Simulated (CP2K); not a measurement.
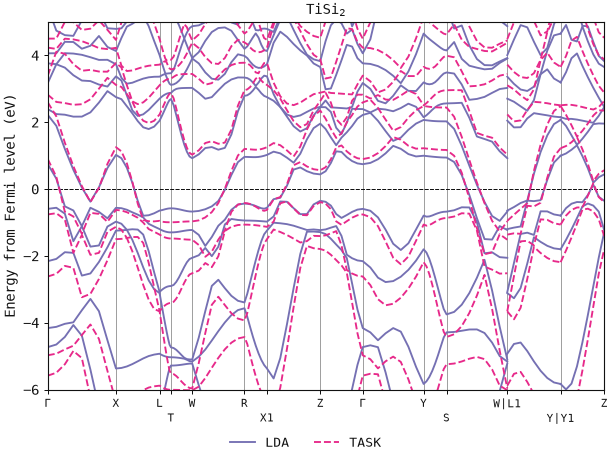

Band structures of TiSi₂, space group Immm, 3 atoms in the primitive cell (a = 4.78 Å, b = 4.78 Å, c = 4.78 Å, α = 144.10°, β = 138.02°, γ = 56.40°), by two methods on the same cell. Each is counted from its own Fermi level.

**What changes from one method to the other?**

Both give a metal. Levels within 1 eV of the Fermi level in either run differ by 0.17 eV on average and by 0.42 eV at most (at T). Filled levels 1 to 5 eV under it lie 0.53 eV deeper on average in TASK than in LDA.

Settings. LDA: GTH_POTENTIALS Ti GTH-PADE-q12, Si GTH-PADE-q4; TZVP-MOLOPT-PBE-GTH basis, no spin polarisation, no spin-orbit coupling, 12×12×12 k mesh, Fermi-Dirac smearing of 0.026 eV (CP2K 2026.2). TASK: POTENTIAL_UZH Ti GTH-SCAN-q12, Si GTH-SCAN-q4; TZVP-MOLOPT-SCAN-GTH basis, no spin polarisation, no spin-orbit coupling, 12×12×12 k mesh, Fermi-Dirac smearing of 0.05 eV (CP2K 2026.2).

In reduced coordinates of the cell that was run, X is (−0.281, 0.281, 0.281), L is (−0.072, 0.072, 0.489), T is (0, 0, 0.5), W is (0.25, 0.25, 0.25), R is (0, 0.5, 0), X1 is (0.281, 0.719, −0.281), Z is (0.5, 0.5, −0.5), Y is (0.291, −0.291, 0.291), S is (0.5, 0, 0), L1 is (0.072, −0.072, 0.511) and Y1 is (0.709, 0.291, −0.291). Bands are joined in order of energy. The cell is at −7 GPa in LDA and 2 GPa in TASK. The basis of atomic orbitals isn't converged, which shifts gaps and empty levels. The cell comes from a database of computed structures, and whether it is the stable form of this composition wasn't checked. TASK: the potentials were made for another functional.

Wall-clock times with 3 atoms in the input: LDA band structure, 3 min; TASK band structure, 8 min. They ran on one thread of Arm Neoverse V2. Launch command: `OMP_NUM_THREADS=1 cp2k.psmp -i tisi2_bands.inp -o tisi2_bands.out`. This isn't a like-for-like benchmark. The hosts were shared with other jobs.
